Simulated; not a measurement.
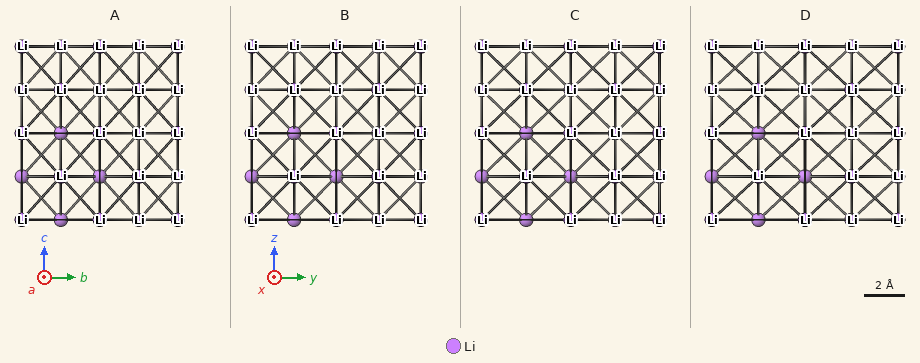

A scan of crystalline Li (Fm-3m) along one coordinate. x, y and z are the Cartesian axes of the input. Style: ball-and-stick. Shown: the conventional cell (4 times the calculation's cell), repeated 1 × 2 × 2 with one cell outlined, along the a axis. Lengths and directions refer to the drawn axes.

All numbers below come from an electronic-structure code, DFT PBE+D3(BJ), scalar-relativistic, plane waves, PAW. Set-up: plane-wave cutoff 420 eV; k-point mesh 18 × 18 × 18; occupations gaussian; smearing width 0.15 eV; no spin polarisation. Energies (free energies at the smearing named) are counted from the cell as listed in its source, which wasn't relaxed.

> Which coordinate changes from frame to frame?

The cell is strained along y alone, with the atoms kept at their fractional coordinates. In the frames the strain is −0.10 (A), −0.025 (B), 0.025 (C), 0.075 (D). Their energies are −16.8 meV/atom, −5.8 meV/atom, 6.8 meV/atom, 23.2 meV/atom.

Time and hardware: 10 of the runs behind this (PBE+D3(BJ) single point) took 1.4 to 4.3 s of wall time each (median 3.2 s), on one thread (processor not recorded). The program was a development build.
